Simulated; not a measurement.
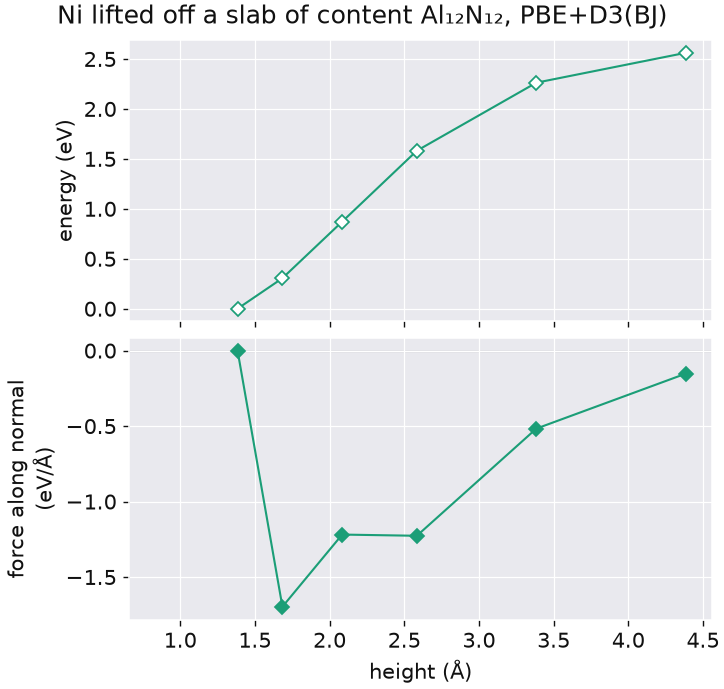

The figure shows the energy and force along normal against height for Ni lifted off a slab of content Al₁₂N₁₂.

Cell as given: a = 6.219 Å, b = 4.979 Å, c = 25.283 Å, α = 90.00°, β = 90.00°, γ = 90.00°; 25 atoms.

Method: energy and normal force of an adatom against its height over the highest atom of the given rigid slab, above the lowest point of a coarse grid of places, energies count from that point, plane waves with PAW datasets, Γ-centred k mesh. Level: PBE with D3(BJ), collinear spin.

- wave cutoff: 420 eV
- k mesh: 5×6×1
- occupations: Gaussian
- smearing width: 0.05 eV
- boundary: dipole corrected
- adsorbate: Ni

The points at height 0.834 Å and 1.084 Å are left out of the plot. What values does the calculation give there?

```
height (Å)  energy (eV)  force along normal (eV/Å)
     0.834        2.546                       10.8
     1.084        0.604                        4.8
```

Caveats: a crossing between the sampled k points may be missed; another magnetic order may lie lower; odd k mesh can miss points on the zone edge; starting moments lost; xc potential rough in thin density.

Wall times with 25 atoms in the input: PBE+D3(BJ) single point (7 runs), 34 s to 7.9 min each; PBE+D3(BJ) relaxation, 2.1 min. They ran on 4 threads of AMD EPYC 9R45 (Zen 5). Each time covers all that its run computed. The hosts were shared, so the times are rough. The program was a development build.
